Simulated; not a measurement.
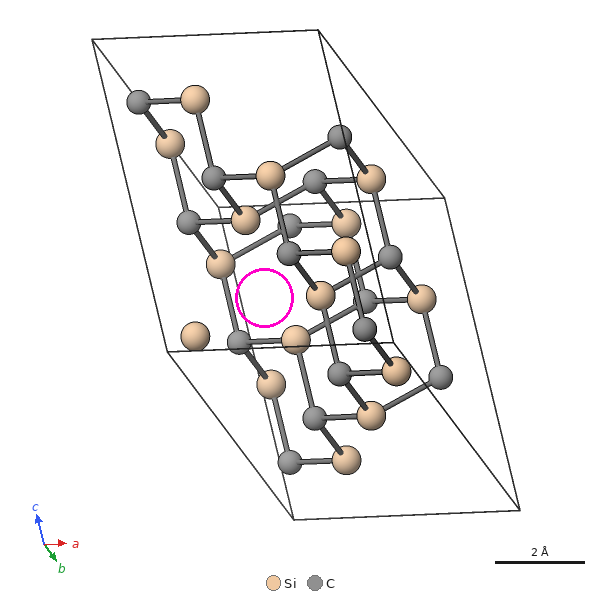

An orthographic ball-and-stick view of the structure, from a general direction. The parallelepiped is the supercell. The host is SiC, in a cell of 32 sites, and the cell is neutral. A ring marks the defect's site.

Question: What imperfection does the supercell contain?

Answer: A carbon vacancy. Around the empty site lie four Si at about 1.9 Å.

The atoms were relaxed in the host's cell with DFT PBE, scalar-relativistic, plane waves, PAW.

Run time: a run of the PBE relaxation behind this (31 atoms in its input) needed 9.2 s of wall time on 4 threads of Arm Neoverse V1, with a peak memory of 0.63 GiB. The machine was shared, and the program was a development build.
